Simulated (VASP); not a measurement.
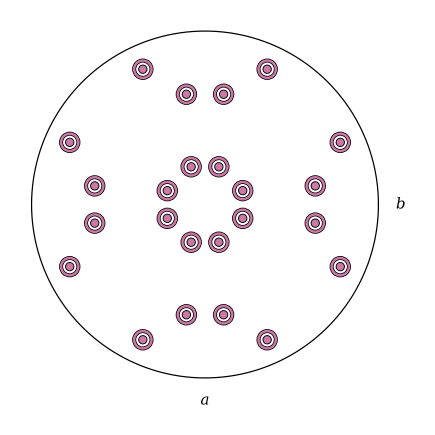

Stereographic projection: filled dots lie in the upper hemisphere, open rings in the lower. The c axis points at the viewer. The poles are all faces of one general form. Computed from the symmetry operations of a computed or model structure of composition Ca3PbO.

Which point group is this?

m-3m (Oh), order 48, cubic system: three fourfold axes, four threefold axes, six twofold axes, nine mirror planes, an inversion centre.

Can such a crystal be piezoelectric, pyroelectric or chiral?

It is centrosymmetric, so neither piezoelectric nor pyroelectric; it is not chiral.

Timing: the AM05 cell relaxation behind this (5 atoms in its input) took 2.4 min on one MPI rank of Intel Xeon Platinum 8488C (Sapphire Rapids). The command was `mpirun -np 1 vasp_std > vasp.out`. The host was shared with other jobs.
